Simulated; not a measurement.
**Geometry relaxation, with input and output: SnO2**

System: SnO2 (6 atoms in the cell).
Method: DFT LDA, scalar-relativistic, plane waves, PAW, no spin polarisation.

The structure derives from a Materials Project entry.

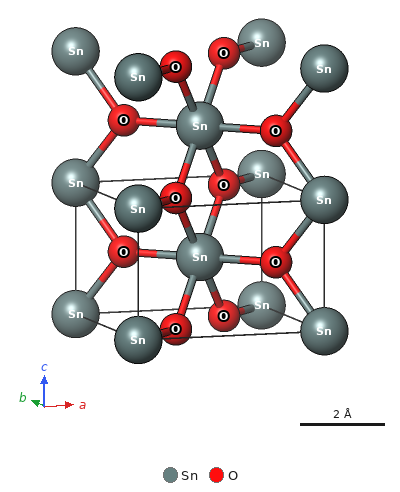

*The input geometry (ball-and-stick view of the cell of the calculation, repeated 1 × 1 × 2, seen slightly off an axis).*

Near neighbours in the crystal (not all of them lie inside the picture): Sn has 6 O at 2.05 to 2.06 Å; O has 3 Sn at 2.05 to 2.06 Å.

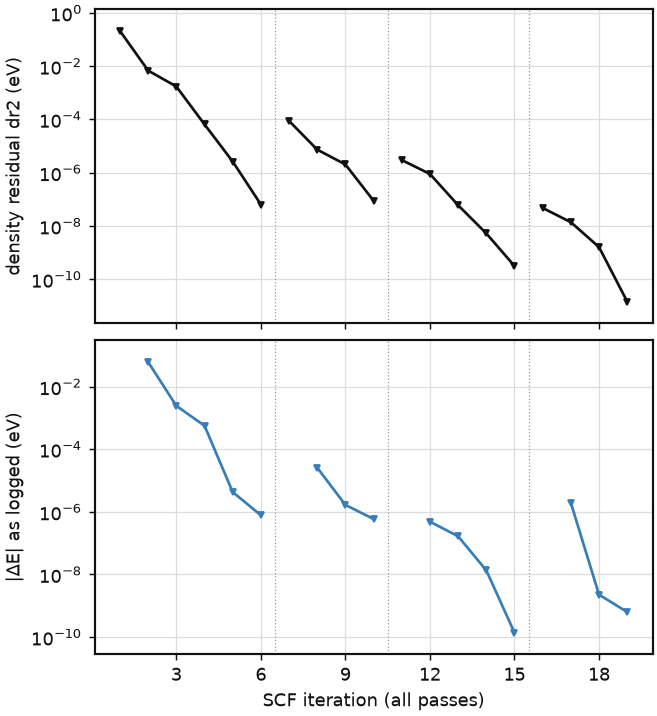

*Convergence of the self-consistent field: density residual dr2 and size of the energy change against the SCF iteration. The dotted lines part the SCF passes of the relaxation: geometry steps, rejected trials and re-solves on a re-selected basis.*

The passes take 6, 4, 5 and 4 iterations.

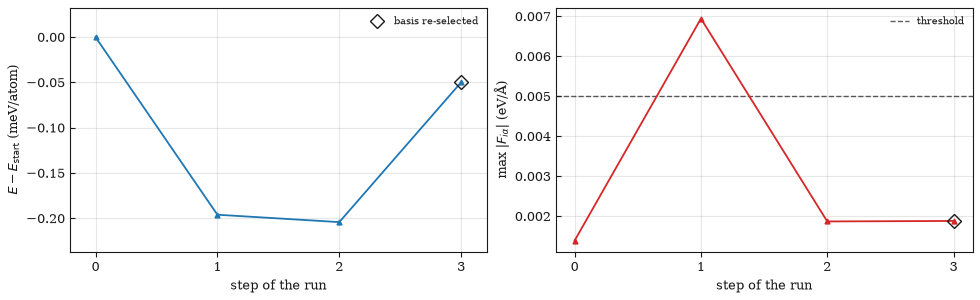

*Progress of the relaxation, step by step (the first geometry is step 0 here and step 1 in the log).*

The atoms keep their places relative to the cell (all moves are under 0.005 Å). Over 2 geometry steps the energy falls by 0.2 meV per atom. The largest force component goes from 0.0014 to 0.0019 eV/Å. The pressure goes from −0.43 to −0.01 GPa. A last SCF at the same geometry on a re-selected plane-wave basis shifts the energy by +0.2 meV per atom.

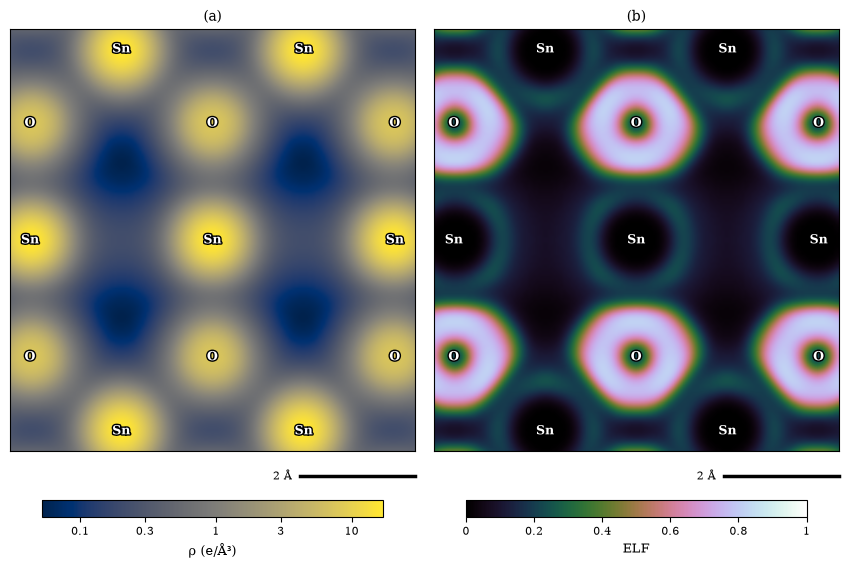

*(a) valence charge density (pseudo); (b) ELF on the (110) plane of the conventional cell.*

The section cuts through Sn and O sites. Sn–O (2.04 Å): ρ at the midpoint is about 0.69 e/Å³; the ELF is about 0.25 at the midpoint. Away from the nuclei the density in this plane falls to 0.05 e/Å³ at its lowest. The fields are those of the smooth PAW valence density.

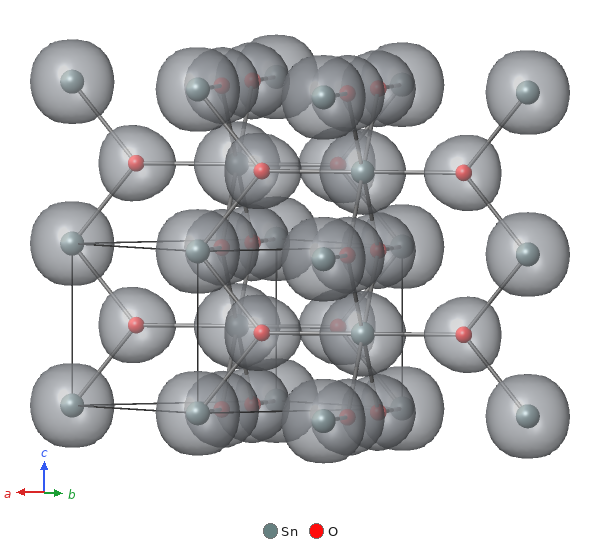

*Isosurface of the valence electron density at 1 e/Å³ (grey), seen at an oblique angle. Sticks mark near contacts. The outline is the cell set on symmetry axes.*

At this value the density breaks into separate islands; it holds about 70 % of the electrons treated as valence (semicore included). It is pinched off along the Sn–O (2.04 Å) contacts. On the grid the lowest density along these lines, outside the cores, is 0.69 e/Å³ (Sn–O, 2.04 Å).

The input that produced these results follows, with the program's output.

## Input file
```yaml
crystal:
  lattice:
    - [4.7225687188, 0.0, 0.0]
    - [0.0, 4.730545361, 0.0]
    - [0.0, 0.0, 3.1914103609]
  atoms:
    - { symbol: Sn, position: [0.5, 0.5, 0.5] }
    - { symbol: Sn, position: [0.0, 0.0, 0.0] }
    - { symbol: O, position: [0.3054133971, 0.3067841143, 0.0] }
    - { symbol: O, position: [0.8054133971, 0.1932158857, 0.5] }
    - { symbol: O, position: [0.1945866029, 0.8067841143, 0.5] }
    - { symbol: O, position: [0.6945866029, 0.6932158857, 0.0] }
basis:
  ecutwfc: 420
kpoints:
  mp_grid: { grid: [6, 6, 8] }
hamiltonian:
  xc: lda
scf:
  occupations: { method: gaussian, width: 0.02 }
output:
  forces: true
  stress: true
  eigenvalues: true
  write_density: true
  write_potential: true
  elf: true
  volumetric_format: npy
relax:
  adjacent_minimum: "off"
  f_tol: 0.005
  max_steps: 80
  cell: { stress_tol: 0.05 }
```

Launch command:
```bash
dft run input.yaml --threads 1 --pin off --max-ram 2560MiB --backend cpu --events-out ev --progress --plain --runs-dir out
```

## Output
```
Engine: dft, x86_64-unknown-linux-gnu
Pseudopotentials: kind: paw
Pseudopotential: Sn, paw, valence charge 14, recommended cutoff 420 eV (normal), Sn.paw
Pseudopotential: O, paw, valence charge 6, recommended cutoff 420 eV (normal), O.paw
Functional definition: SPW92
  exchange = slater_x
  correlation = pw_c
Crystal: 6 atoms, lattice volume = 71.297 Å³
Basis set: ecut = 420 eV, 1411 PW (Γ)
Bands: 32, of which v1, the nominal top of the filled ones, is band 26 counted from 1 (25 counted from 0)
Symmetry: 8 space group operations
Space group: Pnnm (ITA 58), of the structure as read, at distance tolerance 4.1e-5 Å
k-points: 80 of 288
Non-local potential: Sn, projectors of the file, l = 0: 2, l = 1: 2, l = 2: 2, l = 3: 2
Non-local potential: O, projectors of the file, l = 0: 2, l = 1: 2, l = 2: 1
PAW form: soft (Blöchl's): semilocal exchange-correlation on the pseudo side does not see the compensation charge
PAW frozen core: Sn, regenerated for the run's functional, and the local potential with it (the file was generated under x = pbe(κ = 0.804, μ = 0.2195149727645171), c = pbe(β = 0.06672455060314922))
PAW frozen core: O, regenerated for the run's functional, and the local potential with it (the file was generated under x = pbe(κ = 0.804, μ = 0.2195149727645171), c = pbe(β = 0.06672455060314922))
PAW one-centre angular grid: Sn, 590 points (default); XC on 64 Gauss nodes
PAW one-centre angular grid: O, 110 points (default); XC on 64 Gauss nodes
Initial density: superposition of atomic densities (neutral atoms: chi_scale 0, normalization atom), corrected by the library's trained network
Initial wavefunctions: pseudopotential atomic-orbital guess
Functional: x = slater, c = lda
SCF iter   1: F=—  HF=-13980.426926 eV  |F-HF|=—  |Δ(HF+E_count)|=         —  Δρ=1.89e-2  dr2=2.11e-1  ethr=1.77e-3  ⟨swp⟩=6.3  Hψ=11353  notcnv=0
preconditioner: auto → Resta (q_TF=auto, 2.588 Å⁻¹)  ε∞=3.7  [insulator: Δε(μ)=0.968 eV  Ē_g=19.424 eV  σ=0.020 eV  W_gap=1.00  n_scr=18 (ndim 8)  ℏωp=31.7 eV  f_vac=0.025  D(μ)=0.00/eV (n_scr^D=0)  ε∞_Penn≈3.7]
SCF iter   2: F=—  HF=-13980.365471 eV  |F-HF|=—  |Δ(HF+E_count)|=   6.15e-2  Δρ=4.93e-3  dr2=6.85e-3  ethr=4.06e-4  ⟨swp⟩=2.3  Hψ=4437  notcnv=0  defer=147
SCF iter   3: F=—  HF=-13980.363024 eV  |F-HF|=—  |Δ(HF+E_count)|=   2.45e-3  Δρ=2.11e-3  dr2=1.73e-3  ethr=1.32e-5  ⟨swp⟩=2.0  Hψ=4697  notcnv=0  defer=147
SCF iter   4: F=—  HF=-13980.362457 eV  |F-HF|=—  |Δ(HF+E_count)|=   5.67e-4  Δρ=3.75e-4  dr2=6.53e-5  ethr=3.34e-6  ⟨swp⟩=2.0  Hψ=4335  notcnv=0  defer=147
SCF iter   5: F=—  HF=-13980.362453 eV  |F-HF|=—  |Δ(HF+E_count)|=   4.31e-6  Δρ=6.99e-5  dr2=2.64e-6  ethr=1.26e-7  ⟨swp⟩=1.0  Hψ=2413  notcnv=0  defer=147
SCF iter   6: F=-13980.362453 eV  HF=-13980.362453 eV  |F-HF|=2.34e-8  |Δ(HF+E_count)|=   7.80e-7  Δρ=7.98e-6  dr2=6.41e-8  ethr=1.92e-10  ⟨swp⟩=12.9  Hψ=20102  notcnv=0
SCF 1 converged in 6 iterations: F = -13980.362453 eV  dr2 = 6.41e-8
  greatest PAW one-centre occupation: 0.998 electrons in one spin orbital (limit 2), on the Sn atom at site 1 (counted from 0), in its partial waves of l = 2
relax step   1: F+E_penalty+E_count = -13980.36245327 eV  Δ(F+E_penalty+E_count) = +0.000e0 eV  max|allowed force component| = 1.389e-3 eV/Å  Δτ_max = 0.0000 Å  P = -0.426 GPa  Ω = 71.297 Å³  (6 SCF iters, dr2 threshold 1.00e-7 eV, accepted)
Crystal: 6 atoms, lattice volume = 71.158 Å³
Initial density: handed on by an earlier stage of this run
Initial wavefunctions: those handed on with the density
iter 1 solved again at ethr=1.70e-7 eV; its pass at ethr=3.10e-3 eV (dr2=8.84e-5 eV) is discarded
SCF iter   1: F=—  HF=-13980.363657 eV  |F-HF|=—  |Δ(HF+E_count)|=         —  Δρ=4.05e-4  dr2=8.83e-5  ethr=1.70e-7  ⟨swp⟩=2.0  Hψ=12583  notcnv=0
preconditioner: auto → Resta (q_TF=auto, 2.589 Å⁻¹)  ε∞=3.6  [insulator: Δε(μ)=1.162 eV  Ē_g=19.503 eV  σ=0.020 eV  W_gap=1.00  n_scr=18 (ndim 8)  ℏωp=31.7 eV  f_vac=0.014  D(μ)=0.00/eV (n_scr^D=0)  ε∞_Penn≈3.6]
SCF iter   2: F=—  HF=-13980.363632 eV  |F-HF|=—  |Δ(HF+E_count)|=   2.58e-5  Δρ=1.26e-4  dr2=7.38e-6  ethr=1.70e-7  ⟨swp⟩=2.0  Hψ=3496  notcnv=0
SCF iter   3: F=—  HF=-13980.363630 eV  |F-HF|=—  |Δ(HF+E_count)|=   1.67e-6  Δρ=5.83e-5  dr2=2.04e-6  ethr=1.42e-8  ⟨swp⟩=2.4  Hψ=4321  notcnv=0
SCF iter   4: F=-13980.363629 eV  HF=-13980.363629 eV  |F-HF|=2.92e-8  |Δ(HF+E_count)|=   5.93e-7  Δρ=9.35e-6  dr2=8.91e-8  ethr=1.10e-9  ⟨swp⟩=10.3  Hψ=19445  notcnv=0
SCF 2 converged in 4 iterations: F = -13980.363629 eV  dr2 = 8.91e-8
  greatest PAW one-centre occupation: 0.998 electrons in one spin orbital (limit 2), on the Sn atom at site 0 (counted from 0), in its partial waves of l = 2
relax step   2: F+E_penalty+E_count = -13980.36362932 eV  Δ(F+E_penalty+E_count) = -1.176e-3 eV  max|allowed force component| = 6.944e-3 eV/Å  Δτ_max = 0.0006 Å  P = -0.002 GPa  Ω = 71.158 Å³  energy of the carried Pulay correction = +9.737e-4 eV  (4 SCF iters, dr2 threshold 5.70e-7 eV, accepted)
Crystal: 6 atoms, lattice volume = 71.152 Å³
iter 1 solved again at ethr=5.65e-9 eV; its pass at ethr=3.10e-3 eV (dr2=2.94e-6 eV) is discarded
SCF iter   1: F=—  HF=-13980.363678 eV  |F-HF|=—  |Δ(HF+E_count)|=         —  Δρ=1.24e-4  dr2=3.00e-6  ethr=5.65e-9  ⟨swp⟩=2.4  Hψ=12479  notcnv=0
preconditioner: auto → Resta (q_TF=auto, 2.589 Å⁻¹)  ε∞=3.6  [insulator: Δε(μ)=1.161 eV  Ē_g=19.502 eV  σ=0.020 eV  W_gap=1.00  n_scr=18 (ndim 8)  ℏωp=31.7 eV  f_vac=0.014  D(μ)=0.00/eV (n_scr^D=0)  ε∞_Penn≈3.6]
SCF iter   2: F=—  HF=-13980.363678 eV  |F-HF|=—  |Δ(HF+E_count)|=   4.87e-7  Δρ=6.27e-5  dr2=8.97e-7  ethr=5.65e-9  ⟨swp⟩=1.0  Hψ=2560  notcnv=0
SCF iter   3: F=—  HF=-13980.363678 eV  |F-HF|=—  |Δ(HF+E_count)|=   1.66e-7  Δρ=1.02e-5  dr2=6.03e-8  ethr=1.73e-9  ⟨swp⟩=2.7  Hψ=3873  notcnv=0
SCF iter   4: F=—  HF=-13980.363678 eV  |F-HF|=—  |Δ(HF+E_count)|=   1.35e-8  Δρ=3.30e-6  dr2=5.27e-9  ethr=1.16e-10  ⟨swp⟩=2.1  Hψ=3579  notcnv=0
SCF iter   5: F=-13980.363678 eV  HF=-13980.363678 eV  |F-HF|=6.18e-11  |Δ(HF+E_count)|=  1.38e-10  Δρ=7.89e-7  dr2=3.15e-10  ethr=5.80e-12  ⟨swp⟩=7.5  Hψ=13553  notcnv=0
SCF 3 converged in 5 iterations: F = -13980.363678 eV  dr2 = 3.15e-10
relax step   3: F+E_penalty+E_count = -13980.36367757 eV  Δ(F+E_penalty+E_count) = -4.826e-5 eV  max|allowed force component| = 1.869e-3 eV/Å  Δτ_max = 0.0007 Å  P = +0.014 GPa  Ω = 71.152 Å³  energy of the carried Pulay correction = +1.014e-3 eV  (5 SCF iters, dr2 threshold 3.01e-9 eV, accepted)
Initial wavefunctions: pseudopotential atomic-orbital guess (no wavefunctions were taken with the density)
iter 1 solved again at ethr=2.17e-8 eV; its pass at ethr=3.10e-3 eV (dr2=1.13e-5 eV) is discarded
SCF iter   1: F=—  HF=-13980.362750 eV  |F-HF|=—  |Δ(HF+E_count)|=         —  Δρ=2.15e-5  dr2=4.76e-8  ethr=2.17e-8  ⟨swp⟩=3.6  Hψ=19024  notcnv=0
SCF iter   2: F=—  HF=-13980.362752 eV  |F-HF|=—  |Δ(HF+E_count)|=   1.95e-6  Δρ=1.02e-5  dr2=1.39e-8  ethr=9.16e-11  ⟨swp⟩=3.0  Hψ=4280  notcnv=0
SCF iter   3: F=—  HF=-13980.362752 eV  |F-HF|=—  |Δ(HF+E_count)|=   2.26e-9  Δρ=4.25e-6  dr2=1.61e-9  ethr=2.67e-11  ⟨swp⟩=1.9  Hψ=3220  notcnv=0
SCF iter   4: F=-13980.362752 eV  HF=-13980.362752 eV  |F-HF|=3.64e-12  |Δ(HF+E_count)|=  6.33e-10  Δρ=1.63e-7  dr2=1.45e-11  ethr=1.00e-12  ⟨swp⟩=5.4  Hψ=13883  notcnv=0
SCF 4 converged in 4 iterations: F = -13980.362752 eV  dr2 = 1.45e-11
relax step   4: F+E_penalty+E_count = -13980.36275152 eV  Δ(F+E_penalty+E_count) = +9.261e-4 eV  max|allowed force component| = 1.881e-3 eV/Å  Δτ_max = 0.0000 Å  P = -0.006 GPa  Ω = 71.152 Å³  stress off target by 3.20e-2 GPa  SCF on the basis re-selected at this cell (its energy is not comparable with the rows above)  (4 SCF iters)
basis re-selected at this cell: Δ(F+E_penalty+E_count) = +9.261e-4 eV, ΔP = -0.020 GPa vs the last step (what re-selecting the basis moved, of the pressure what is left beyond the Pulay correction that the steps carried, after the strain that the cell walked since its last selection, with what the two solves' SCF thresholds leave and, on support functions, any second-order correction that the steps lacked; it is no measure of the basis error at this ecutwfc). This SCF's stress stands 3.20e-2 GPa from its target on what of the cell is left free (relax.cell.stress_tol is 5.00e-2 GPa) and its largest allowed force component is 1.88e-3 eV/Å (relax.f_tol is 5.00e-3 eV/Å): within both
SCF converged after 4 iterations
Free energy (F): -13980.362752 eV
Harris-Foulkes:  -13980.362752 eV  (|F-HF|=3.64e-12)
Internal energy: -13980.362752 eV  (E = F + TS)
E sigma→0 (E₀):  -13980.362752 eV
Fermi energy:    9.825364 eV
--- Per-component energies (eV) ---
  E_band       = -127.215154
  E_kinetic    = 1081.631404
  E_local      = -2850.837357  (includes V_loc(G=0)·N_el)
  E_nonlocal   = 151.068530
  E_hartree    = 1475.150318
  E_xc         = -1042.092054
  E_vxc        = -564.546766  (∫ρ·V_xc dr)
  E_paw        = -8602.797942  (= ΣΔE_a)
  E_vpaw       = -894.841888  (= ΣTr[D̂ρ^β])
  E_aug_tail   = 0.010192  (compensation charges beyond the density's cutoff)
  E_ewald      = -4193.733325
  E_core_change = 1.237482  (= ΣΔE_core)
  E_smearing   = -0.000000  (= −TS)
  E_closure    = 0.000000  (closes the sum)
  Σ components = -13980.362752   (vs F -13980.362752, Δ=0.00e0)
--- Forces (eV/Å), atoms counted from 1 ---
  atom   1  Sn    -0.00000000    -0.00000000     0.00000000
  atom   2  Sn    -0.00000000    -0.00000000     0.00000000
  atom   3  O      0.00052185    -0.00188065     0.00000000
  atom   4  O      0.00052185     0.00188065     0.00000000
  atom   5  O     -0.00052185    -0.00188065     0.00000000
  atom   6  O     -0.00052185     0.00188065     0.00000000
  max |Σ_I F_I| component: 0.00e0 eV/Å
--- Stress (GPa, compression-positive) ---
       -0.019904       0.000000       0.000000
        0.000000      -0.030735       0.000000
        0.000000       0.000000       0.031993
  P = ⅓ Tr σ = -0.0062 GPa (-0.062 kbar)
--- Band table (eV; the first three rows and the last of 80) ---
  k-point 0: bands = ["-11.7767", "-11.0028", "-10.7206", "-10.7019", "-10.7017", "-10.6191", "-10.5598", "-10.4638", "-10.4431", "-10.4429", "-9.5561", "-7.5942", "-7.5931", "-5.7357", "0.9579", "5.0625", "5.0780", "5.1677", "6.0322", "7.1675", "7.3135", "7.9742", "7.9752", "8.4436", "8.4445", "9.2449", "10.4059", "15.1953", "15.3378", "15.3437", "19.3691", "19.5041"]
  k-point 1: bands = ["-11.7019", "-10.9109", "-10.8484", "-10.8483", "-10.6909", "-10.6326", "-10.5531", "-10.4650", "-10.4648", "-10.4644", "-9.4685", "-7.3475", "-7.3466", "-5.8558", "0.9332", "5.0483", "5.2097", "5.2241", "6.1375", "6.1471", "7.1951", "7.3861", "7.3877", "8.4783", "8.4795", "9.1083", "11.3691", "15.5182", "15.9950", "16.0008", "18.4243", "20.4321"]
  k-point 2: bands = ["-11.5058", "-11.1500", "-11.1499", "-10.7755", "-10.6150", "-10.6118", "-10.5353", "-10.5067", "-10.5066", "-10.4676", "-9.1611", "-6.8006", "-6.7999", "-6.2395", "0.9347", "4.5119", "4.9027", "5.5594", "5.5671", "6.3483", "6.3551", "6.4432", "6.7108", "8.3752", "8.3783", "8.7214", "12.9651", "15.9973", "17.4318", "17.4363", "17.8332", "20.7674"]
  k-point 79: bands = ["-11.5068", "-11.5068", "-11.0454", "-11.0454", "-10.5635", "-10.5635", "-10.4837", "-10.4837", "-10.4454", "-10.4454", "-7.5362", "-7.5362", "-6.1628", "-6.1628", "1.0511", "1.0511", "4.0883", "4.0883", "6.6200", "6.6200", "6.8120", "6.8120", "8.2605", "8.2605", "8.3990", "8.3990", "13.9514", "13.9514", "17.9090", "17.9090", "20.0201", "20.0201"]
--- Relaxed structure (3 steps of the walk, 3 accepted, 1 SCFs on fresh bases) ---
  F+E_penalty+E_count = -13980.36275152 eV   max|allowed force component| = 1.881e-3 eV/Å   (the final SCF, on the basis selected at the relaxed cell)
  cell:  # Å, volume = 71.1516 Å³
    - [4.721271475654814, 0.0, 0.0]
    - [0.0, 4.724246486608243, 0.0]
    - [0.0, 0.0, 3.1900194030538147]
  atoms:
    - { symbol: Sn, position: [0.5, 0.5000000000000001, 0.49999999999999994] }
    - { symbol: Sn, position: [9.56578786040583e-22, 0.0, 0.0] }
    - { symbol: O, position: [0.3055669668533423, 0.30657212107543286, 0.0] }
    - { symbol: O, position: [0.8055669668533423, 0.1934278789245673, 0.49999999999999994] }
    - { symbol: O, position: [0.19443303314665766, 0.806572121075433, 0.49999999999999994] }
    - { symbol: O, position: [0.6944330331466576, 0.6934278789245674, 0.0] }
```

## Trajectory as extended XYZ (Å, eV, eV/Å), 4 frames, from step=1 to step=4
```
6
Lattice="4.7226 0.0000 0.0000 0.0000 4.7305 0.0000 0.0000 0.0000 3.1914" Properties=species:S:1:pos:R:3:forces:R:3 step=1 energy=-13980.36245 pressure_GPa=-0.43
Sn    2.3613    2.3653    1.5957    0.0000   0.0000   0.0000
Sn    0.0000    0.0000    0.0000    0.0000   0.0000   0.0000
O     1.4423    1.4513    0.0000    0.0012  -0.0014   0.0000
O     3.8036    0.9140    1.5957    0.0012   0.0014   0.0000
O     0.9189    3.8165    1.5957   -0.0012  -0.0014   0.0000
O     3.2802    3.2793    0.0000   -0.0012   0.0014   0.0000
6
Lattice="4.7208 0.0000 0.0000 0.0000 4.7245 0.0000 0.0000 0.0000 3.1905" Properties=species:S:1:pos:R:3:forces:R:3 step=2 energy=-13980.36363 pressure_GPa=-0.00
Sn    2.3604    2.3622    1.5952    0.0000   0.0000   0.0000
Sn    0.0000    0.0000    0.0000    0.0000   0.0000   0.0000
O     1.4423    1.4491    0.0000   -0.0042  -0.0069   0.0000
O     3.8027    0.9132    1.5952   -0.0042   0.0069   0.0000
O     0.9181    3.8113    1.5952    0.0042  -0.0069   0.0000
O     3.2784    3.2754    0.0000    0.0042   0.0069   0.0000
6
Lattice="4.7213 0.0000 0.0000 0.0000 4.7242 0.0000 0.0000 0.0000 3.1900" Properties=species:S:1:pos:R:3:forces:R:3 step=3 energy=-13980.36368 pressure_GPa=0.01
Sn    2.3606    2.3621    1.5950    0.0000   0.0000   0.0000
Sn    0.0000    0.0000    0.0000    0.0000   0.0000   0.0000
O     1.4427    1.4483    0.0000    0.0005  -0.0019   0.0000
O     3.8033    0.9138    1.5950    0.0005   0.0019   0.0000
O     0.9180    3.8104    1.5950   -0.0005  -0.0019   0.0000
O     3.2786    3.2759    0.0000   -0.0005   0.0019   0.0000
6
Lattice="4.7213 0.0000 0.0000 0.0000 4.7242 0.0000 0.0000 0.0000 3.1900" Properties=species:S:1:pos:R:3:forces:R:3 step=4 energy=-13980.36275 pressure_GPa=-0.01
Sn    2.3606    2.3621    1.5950    0.0000   0.0000   0.0000
Sn    0.0000    0.0000    0.0000    0.0000   0.0000   0.0000
O     1.4427    1.4483    0.0000    0.0005  -0.0019   0.0000
O     3.8033    0.9138    1.5950    0.0005   0.0019   0.0000
O     0.9180    3.8104    1.5950   -0.0005  -0.0019   0.0000
O     3.2786    3.2759    0.0000   -0.0005   0.0019   0.0000
```

## Results in brief

| quantity | value |
| --- | --- |
| outcome | converged |
| space group (tolerance 0.01 Å) | P4₂/mnm (136) |
| electrons treated | 52 |
| free energy | −13980.3628 eV |
| Fermi energy | 9.825 eV |
| gap on the k-point mesh | 1.16 eV |
| pressure | −0.01 GPa |
| final volume | 71.15 Å³ |
| largest force (length of the vector) at the end | 0.002 eV/Å |
| final cell | a = 4.721 Å, b = 4.724 Å, c = 3.190 Å, α = 90.00°, β = 90.00°, γ = 90.00° |
| hardware | 1 thread of Intel Xeon @ 2.50GHz (Skylake/Cascade Lake), 189 GiB of memory available, shared host |
| wall time | 1.7 min |
| peak memory | 0.45 GiB |
